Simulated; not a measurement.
## Single-point calculation, with input and output: TiIn31Se32 (part 2 of 3)

Continued. System: TiIn31Se32 (defect cell, 64 atoms in the cell). Method: DFT PBE, scalar-relativistic, plane waves, PAW, spin-polarised; cutoff 420 eV, 2×1×1 k-mesh, Gaussian smearing of 0.05 eV, collinear spins. The structure derives from an entry of the Crystallography Open Database.

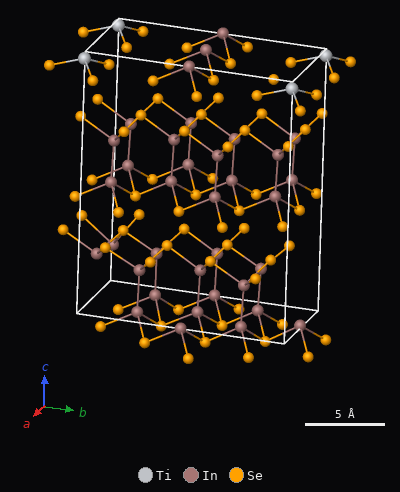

The structure as given in the input (ball-and-stick view of the cell of the calculation, seen slightly off an axis; bonded neighbours outside the cell are drawn too). An atom can appear more than once, as a periodic image.

### What the program printed, continued
```
SCF iter   1: F=—  HF=-351118.519248 eV  |F-HF|=—  |Δ(HF+E_count)|=         —  Δρ=2.92e-2 (↑2.92e-2 ↓2.56e-2)  dr2=2.76e2  dr2_m=6.12e-1  M=1.984 μB ∫|m|=2.151 μB  β_m=0.30  ethr=3.10e-3  ⟨swp⟩=6.0  Hψ=7833  notcnv=0
Mixer restart at iter 1: flushing history
preconditioner: auto → Kerker (q_TF=auto, 2.427 Å⁻¹)  [metal: Δε(μ)=0.040 eV  Ē_g=14.249 eV  σ=0.050 eV  W_gap=0.43  n_scr=444 (ndim 8)  ℏωp=21.0 eV  f_vac=0.026  D(μ)=11.43/eV (n_scr^D=40)]
spin=Collinear: Kerker preconditioning applied to the charge; magnetization (m = ρ↑ − ρ↓) channel mixes plain (no charge-response kernel on spin).
SCF iter   2: F=—  HF=-351101.666775 eV  |F-HF|=—  |Δ(HF+E_count)|=    1.69e1  Δρ=1.86e-2 (↑1.86e-2 ↓1.82e-2)  dr2=1.54e2  dr2_m=3.32e-2  M=1.188 μB ∫|m|=1.400 μB  β_m=0.60  ethr=3.10e-3  ⟨swp⟩=3.0  Hψ=3814  notcnv=0  defer=350
SCF iter   3: F=—  HF=-351078.517088 eV  |F-HF|=—  |Δ(HF+E_count)|=    2.31e1  Δρ=6.81e-3 (↑6.81e-3 ↓5.63e-3)  dr2=2.14e1  dr2_m=1.07e-1  M=1.000 μB ∫|m|=1.277 μB  β_m=0.61  ethr=3.10e-3  ⟨swp⟩=3.0  Hψ=3459  notcnv=0  defer=350
SCF iter   4: F=—  HF=-351075.561403 eV  |F-HF|=—  |Δ(HF+E_count)|=    2.96e0  Δρ=3.87e-3 (↑3.67e-3 ↓3.87e-3)  dr2=4.95e0  dr2_m=1.53e-2  M=0.916 μB ∫|m|=1.155 μB  β_m=0.81  ethr=2.30e-3  ⟨swp⟩=3.0  Hψ=2599  notcnv=0  defer=349
SCF iter   5: F=—  HF=-351074.868179 eV  |F-HF|=—  |Δ(HF+E_count)|=   6.93e-1  Δρ=1.80e-3 (↑1.80e-3 ↓1.76e-3)  dr2=6.40e-1  dr2_m=7.31e-4  M=0.944 μB ∫|m|=1.169 μB  β_m=0.90  ethr=5.34e-4  ⟨swp⟩=3.2  Hψ=4130  notcnv=0  defer=349
SCF iter   6: F=—  HF=-351074.975818 eV  |F-HF|=—  |Δ(HF+E_count)|=   1.08e-1  Δρ=1.33e-3 (↑1.33e-3 ↓8.01e-4)  dr2=3.15e-1  dr2_m=2.89e-3  M=0.980 μB ∫|m|=1.216 μB  β_m=0.95  ethr=6.91e-5  ⟨swp⟩=2.5  Hψ=4277  notcnv=0  defer=349
preconditioner: auto → Resta (q_TF=auto, 2.427 Å⁻¹)  ε∞=3.4  [insulator: Δε(μ)=0.114 eV  Ē_g=13.690 eV  σ=0.050 eV  W_gap=0.89  n_scr=444 (ndim 8)  ℏωp=21.0 eV  f_vac=0.079  D(μ)=3.92/eV (n_scr^D=8)  ε∞_Penn≈3.4]
spin=Collinear: Resta preconditioning applied to the charge; magnetization (m = ρ↑ − ρ↓) channel mixes plain (no charge-response kernel on spin).
SCF iter   7: F=—  HF=-351075.050143 eV  |F-HF|=—  |Δ(HF+E_count)|=   7.43e-2  Δρ=1.87e-3 (↑1.87e-3 ↓4.52e-4)  dr2=2.93e-1  dr2_m=1.51e-2  M=0.793 μB ∫|m|=1.026 μB  β_m=0.78  ethr=3.40e-5  ⟨swp⟩=4.0  Hψ=4134  notcnv=0  defer=349
SCF iter   8: F=—  HF=-351075.053299 eV  |F-HF|=—  |Δ(HF+E_count)|=   3.16e-3  Δρ=2.81e-4 (↑2.81e-4 ↓2.47e-4)  dr2=2.76e-2  dr2_m=1.13e-4  M=0.908 μB ∫|m|=1.137 μB  β_m=0.77  ethr=3.16e-5  ⟨swp⟩=3.0  Hψ=4425  notcnv=0  defer=353
SCF iter   9: F=—  HF=-351075.058371 eV  |F-HF|=—  |Δ(HF+E_count)|=   5.07e-3  Δρ=2.69e-4 (↑2.69e-4 ↓1.53e-4)  dr2=1.55e-2  dr2_m=2.29e-4  M=0.884 μB ∫|m|=1.112 μB  β_m=0.70  ethr=2.98e-6  ⟨swp⟩=2.0  Hψ=3052  notcnv=0  defer=353
SCF iter  10: F=—  HF=-351075.058760 eV  |F-HF|=—  |Δ(HF+E_count)|=   3.89e-4  Δρ=2.06e-4 (↑2.06e-4 ↓6.97e-5)  dr2=3.05e-3  dr2_m=1.51e-4  M=0.883 μB ∫|m|=1.112 μB  β_m=0.72  ethr=1.67e-6  ⟨swp⟩=2.0  Hψ=2275  notcnv=0  defer=353
SCF iter  11: F=—  HF=-351075.059221 eV  |F-HF|=—  |Δ(HF+E_count)|=   4.61e-4  Δρ=4.56e-5 (↑4.56e-5 ↓2.84e-5)  dr2=1.46e-4  dr2_m=8.03e-6  M=0.894 μB ∫|m|=1.123 μB  β_m=0.79  ethr=3.29e-7  ⟨swp⟩=2.0  Hψ=4084  notcnv=0  defer=353
SCF iter  12: F=—  HF=-351075.059320 eV  |F-HF|=—  |Δ(HF+E_count)|=   9.86e-5  Δρ=3.28e-5 (↑3.28e-5 ↓1.22e-5)  dr2=4.70e-5  dr2_m=4.40e-6  M=0.893 μB ∫|m|=1.121 μB  β_m=0.75  ethr=1.58e-8  ⟨swp⟩=2.0  Hψ=4084  notcnv=0  defer=353
SCF iter  13: F=—  HF=-351075.059307 eV  |F-HF|=—  |Δ(HF+E_count)|=   1.22e-5  Δρ=1.71e-5 (↑1.71e-5 ↓4.84e-6)  dr2=6.62e-6  dr2_m=1.37e-6  M=0.893 μB ∫|m|=1.122 μB  β_m=0.86  ethr=5.07e-9  ⟨swp⟩=2.0  Hψ=4085  notcnv=0  defer=353
SCF iter  14: F=—  HF=-351075.059313 eV  |F-HF|=—  |Δ(HF+E_count)|=   5.34e-6  Δρ=1.08e-5 (↑1.08e-5 ↓3.62e-6)  dr2=3.77e-6  dr2_m=5.87e-7  M=0.893 μB ∫|m|=1.122 μB  β_m=0.93  ethr=7.14e-10  ⟨swp⟩=2.0  Hψ=4085  notcnv=0  defer=353
SCF iter  15: F=—  HF=-351075.059314 eV  |F-HF|=—  |Δ(HF+E_count)|=   1.07e-6  Δρ=5.71e-6 (↑5.71e-6 ↓2.19e-6)  dr2=1.45e-6  dr2_m=1.31e-7  M=0.893 μB ∫|m|=1.121 μB  β_m=0.90  ethr=4.06e-10  ⟨swp⟩=2.0  Hψ=4085  notcnv=0  defer=353
SCF iter  16: F=—  HF=-351075.059314 eV  |F-HF|=—  |Δ(HF+E_count)|=   4.39e-7  Δρ=2.37e-6 (↑2.37e-6 ↓1.35e-6)  dr2=4.83e-7  dr2_m=1.80e-8  M=0.893 μB ∫|m|=1.121 μB  β_m=0.90  ethr=1.56e-10  ⟨swp⟩=2.0  Hψ=4085  notcnv=0  defer=353
SCF iter  17: F=—  HF=-351075.059314 eV  |F-HF|=—  |Δ(HF+E_count)|=   1.45e-7  Δρ=1.22e-6 (↑1.22e-6 ↓6.34e-7)  dr2=9.79e-8  dr2_m=5.20e-9  M=0.893 μB ∫|m|=1.121 μB  β_m=0.94  ethr=5.21e-11  ⟨swp⟩=2.0  Hψ=4085  notcnv=0  defer=353
SCF iter  18: F=—  HF=-351075.059314 eV  |F-HF|=—  |Δ(HF+E_count)|=   4.87e-8  Δρ=9.58e-7 (↑9.58e-7 ↓4.24e-7)  dr2=8.08e-8  dr2_m=3.39e-9  M=0.892 μB ∫|m|=1.121 μB  β_m=0.82  ethr=1.06e-11  ⟨swp⟩=9.8  Hψ=11970  notcnv=0
SCF iter  19: F=—  HF=-351075.059314 eV  |F-HF|=—  |Δ(HF+E_count)|=  6.98e-10  Δρ=1.17e-6 (↑1.17e-6 ↓2.87e-7)  dr2=9.98e-8  dr2_m=4.20e-9  M=0.893 μB ∫|m|=1.121 μB  β_m=0.76  ethr=8.71e-12  ⟨swp⟩=3.0  Hψ=5952  notcnv=0
SCF iter  20: F=-351075.059314 eV  HF=-351075.059314 eV  |F-HF|=6.87e-9  |Δ(HF+E_count)|=   1.16e-9  Δρ=3.68e-7 (↑3.68e-7 ↓1.05e-7)  dr2=8.59e-9  dr2_m=5.83e-10  M=0.892 μB ∫|m|=1.121 μB  ethr=8.71e-12  ⟨swp⟩=2.2  Hψ=4099  notcnv=0
SCF 1 converged in 20 iterations: F = -351075.059314 eV  dr2 = 8.59e-9
  greatest PAW one-centre occupation: 1.000 electrons in one spin orbital (limit 2), on the Se atom at site 33 (counted from 0), in its partial waves of l = 2
SCF converged after 20 iterations
Magnetization: 0.8925 μB (463.9462 up, 463.0538 down)
Absolute magnetization: 1.1152 μB (∫|ρ↑−ρ↓|, with the PAW one-centre terms)
Spin contamination: 0.0576 ħ² per cell (⟨S²⟩ above its minimum at these occupations)
Per-site moments (μB) at R_I (Å): [(0.5969312412249914, 0.9993685603991469), (0.011396791539229716, 1.0946057524513055), (0.003496148283127752, 1.093703853898619), (0.00029398241082490245, 1.0940754043827325), (0.001307718194101794, 1.0958045121982223), (0.000311441473110906, 1.093605677977955), (0.0007246464301951582, 1.0957095970592734), (0.00048700077221745244, 1.0946532043378783), (0.0005579975712717418, 1.0952282095771915), (0.000325135219830328, 1.0937916533001906), (0.0059933349308584, 1.096306827200484), (0.00026548770543151053, 1.0939728306793974), (0.0014374537219257167, 1.0939650901493607), (0.00027655214106722204, 1.0942380810987118), (0.0003006197817599867, 1.0940941376569753), (0.00022049817426073295, 1.0944295895765024), (-0.005262515908278765, 1.1271538326309425), (0.005969053519535972, 1.0834139964177487), (0.0018200521889760045, 1.082658061775526), (0.00020032064625880695, 1.0942731599117208), (0.00014263444053241577, 1.082191701435685), (0.00021966145361922696, 1.0948165260461824), (0.00012965026959698344, 1.0946401084754398), (0.00025833207119540467, 1.0942494697131273), (0.0003835441918997112, 1.092330492167419), (0.00014449712431804067, 1.0944837398403557), (0.0027038374532674992, 1.0855587431380194), (0.00021270185154257033, 1.0943575035786688), (0.0002623514966192576, 1.0835226771600788), (0.000239648763187985, 1.0941406704442844), (0.0003946282424167498, 1.0938767175390591), (0.0001626104261323179, 1.093280542048971), (-0.019379747099514195, 0.9993685603991469), (-0.0138412566136878, 1.0153698150799253), (0.0013072142142239204, 1.0967192034190985), (0.00044883519060008234, 1.095016438209932), (0.0007526686478415022, 1.093703853898619), (0.0005285631777952821, 1.0937916533001906), (0.0009418000478583315, 1.0952282095771915), (0.0003218921311685789, 1.0939728306793974), (1.790578560350282e-5, 1.0955897816369822), (2.182987509269362e-5, 1.0942380810987118), (-0.015306885022254165, 1.0080105033136497), (0.00020507658194336248, 1.0940941376569753), (0.001412738730582631, 1.0939650901493607), (0.0002860659810998552, 1.0944295895765024), (0.00033548302860690664, 1.0940754043827325), (8.747099991599564e-5, 1.093605677977955), (-0.0026565591260321233, 1.082658061775526), (0.002819232911587968, 1.082191701435685), (0.0013495530990999215, 1.0913806802912636), (3.702034841852533e-5, 1.0942494697131273), (0.0011617454347849427, 1.092330492167419), (-0.0002331512979404241, 1.0945448634681383), (0.0020410998715593184, 1.0920658196477901), (0.000195405074030312, 1.0943575035786688), (0.00027961634235719197, 1.092045709930079), (0.00029752167363765583, 1.0941406704442844), (-0.0010893747883310432, 1.0835226771600788), (9.19555049127229e-5, 1.0938767175390591), (0.00508746513907533, 1.092493466423533), (2.4537646316400314e-5, 1.093280542048971), (-0.00026642599356402715, 1.0942731599117208), (0.00038246598632650687, 1.095064174505345)]
Free energy (F): -351075.059314 eV
Harris-Foulkes:  -351075.059314 eV  (|F-HF|=6.87e-9)
Internal energy: -351075.045333 eV  (E = F + TS)
E sigma→0 (E₀):  -351075.052324 eV
Entropy (-TS):   -0.013982 eV (-0.218 meV/atom)
Fermi energy:    7.676272 eV
--- Per-component energies (eV) ---
  E_band       = -14780.115563
  E_kinetic    = 11592.873150
  E_local      = -126182.047261  (includes V_loc(G=0)·N_el)
  E_nonlocal   = -7672.322644
  E_hartree    = 58194.004675
  E_xc         = -10102.484391
  E_vxc        = -6335.367196  (∫ρ·V_xc dr)
  E_paw        = -191013.829943  (= ΣΔE_a)
  E_vpaw       = -2571.244057  (= ΣTr[D̂ρ^β])
  E_aug_tail   = -0.018371  (compensation charges beyond the density's cutoff)
  E_ewald      = -85891.220546
  E_smearing   = -0.013982  (= −TS)
  E_closure    = -0.000000  (closes the sum)
  Σ components = -351075.059314   (vs F -351075.059314, Δ=0.00e0)
--- Forces (eV/Å), atoms counted from 1 ---
  atom   1  Ti     0.01015038     0.01540218    -0.02558274
  atom   2  In     0.01455156    -0.00536142    -0.01159314
  atom   3  In    -0.00723892    -0.00406365    -0.00556437
  atom   4  In    -0.00199815     0.00031054    -0.00247683
  atom   5  In     0.00529378     0.00205187     0.00075622
  atom   6  In     0.00171259    -0.00049521    -0.00250783
  atom   7  In    -0.00834645     0.00300161     0.00021950
  atom   8  In    -0.00033194     0.00097956    -0.00067227
  atom   9  In    -0.00078050     0.00283683    -0.00141898
  atom  10  In    -0.00352447     0.00234325    -0.00223540
  atom  11  In     0.00050082     0.00174925    -0.00901553
  atom  12  In     0.00134333     0.00050910    -0.00216340
  atom  13  In    -0.00175786     0.00249424    -0.01002050
  atom  14  In     0.00051096    -0.00162282    -0.00107044
  atom  15  In    -0.00060261    -0.00305238    -0.00517556
  atom  16  In     0.00406304     0.00038804    -0.00758269
  atom  17  In     0.00417462     0.00121824     0.00068701
  atom  18  In    -0.00130837    -0.00070569    -0.00467487
  atom  19  In     0.00511250     0.00131494    -0.00429617
  atom  20  In     0.00203208    -0.00289496    -0.00256974
  atom  21  In    -0.00448398    -0.00888274    -0.00687658
  atom  22  In     0.00348793    -0.00185524     0.00123491
  atom  23  In     0.00011005     0.00206848     0.00007045
  atom  24  In     0.00142262     0.00059019     0.00170133
  atom  25  In     0.00096596     0.00066210     0.00060775
  atom  26  In    -0.00071978    -0.00026926     0.00182689
  atom  27  In    -0.00362691    -0.00704285     0.00291100
  atom  28  In    -0.00054516    -0.00141086     0.00308435
  atom  29  In     0.00279643     0.00708076    -0.00096457
  atom  30  In    -0.00111627     0.00249755    -0.00047145
  atom  31  In    -0.00188350     0.00253974     0.00012178
  atom  32  In    -0.00131230    -0.00405007     0.00019061
  atom  33  Se    -0.00658711    -0.00892158     0.01284554
  atom  34  Se    -0.01308140     0.00869732     0.02359078
  atom  35  Se     0.00139779     0.00850982     0.00296788
  atom  36  Se    -0.00096229    -0.00016258     0.00982153
  atom  37  Se     0.00350204     0.00231668     0.00409616
  atom  38  Se    -0.00211069    -0.00457569     0.01128067
  atom  39  Se     0.00321541    -0.00412252     0.00540001
  atom  40  Se     0.00187039    -0.00267507     0.01053341
  atom  41  Se     0.00839368    -0.00517793     0.00497771
  atom  42  Se     0.00023763    -0.00265224     0.00931012
  atom  43  Se    -0.00103792    -0.00256283     0.01457645
  atom  44  Se     0.00125862    -0.00125455     0.01132393
  atom  45  Se    -0.00562650     0.00179068    -0.00129480
  atom  46  Se     0.00207901    -0.00247604     0.01165222
  atom  47  Se    -0.00393175    -0.00069928     0.00937110
  atom  48  Se    -0.00462171     0.00206947     0.00933549
  atom  49  Se    -0.00107381    -0.00388783    -0.00504109
  atom  50  Se    -0.00271710    -0.00475900    -0.00285816
  atom  51  Se     0.00688112    -0.00446627    -0.00415906
  atom  52  Se     0.00067813    -0.00156426    -0.00062193
  atom  53  Se     0.00029692    -0.00111168    -0.00553059
  atom  54  Se     0.00604206     0.00402637    -0.00170161
  atom  55  Se    -0.00116272    -0.00280231    -0.00671388
  atom  56  Se     0.00147388     0.00211118     0.00144355
  atom  57  Se    -0.00018653     0.00055766    -0.00820037
  atom  58  Se     0.00013266    -0.00052679    -0.00107848
  atom  59  Se    -0.00308119     0.00491286    -0.00326524
  atom  60  Se     0.00116584     0.00369558    -0.00175838
  atom  61  Se    -0.00574879    -0.00162662    -0.01028588
  atom  62  Se    -0.00398545     0.00005576    -0.00122399
  atom  63  Se    -0.00086550     0.00223410    -0.00424599
  atom  64  Se    -0.00049365     0.00671415    -0.00096753
  max |Σ_I F_I| component: 5.83e-5 eV/Å
--- Band table (eV) ---
```

Run time: the run behind this (64 atoms in its input) needed 8 min of wall time on 8 threads of Arm Neoverse N1, with a peak memory of 9.7 GiB. Launch command: `dft run input.yaml --threads 8 --pin off --max-ram 16384MiB --backend cpu --events-out ev --progress --plain --runs-dir out`. The host was shared, so the time is rough. The program was a development build.
